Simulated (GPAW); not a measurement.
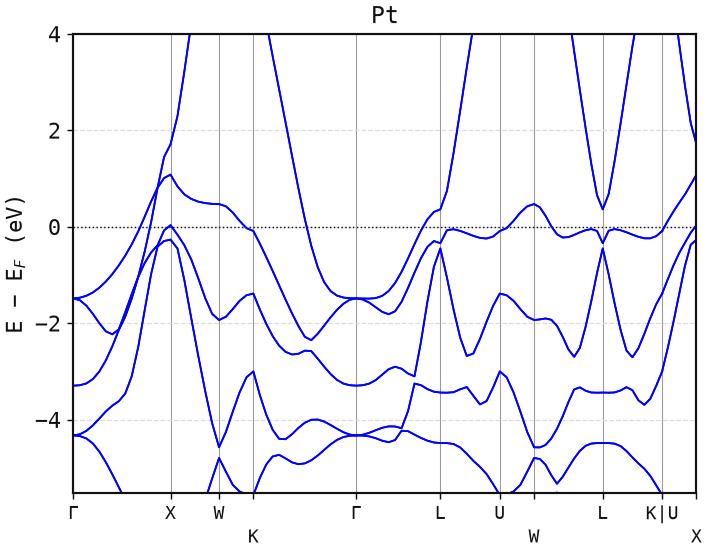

Band structure of fcc Pt, space group Fm-3m, 1 atom in the primitive cell (cubic a = 3.922 Å). GPAW; PBEsol, PAW data sets generated in the run's folder for this functional, spin-orbit coupling, no magnetisation, 12×12×12 k mesh, 600 eV cutoff, Fermi-Dirac smearing of 0.05 eV. Energies are counted from the Fermi level.

A metal: bands cross the Fermi level along this path. At W the nearest levels lie 1.93 eV below and 0.47 eV above the Fermi level.

Spin-orbit coupling was added after a scalar SCF, so levels and gaps hold it while energy, forces, pressure and moments don't. This program's spin-orbit splittings come out too wide for heavy elements. Bands are joined in order of energy, so crossings between the computed points show as kinks or gaps.

Time and hardware: the PBEsol band structure behind this needed 15 s of wall time on one thread of AMD EPYC 9R45 (Zen 5). The host was shared, so the time is rough.
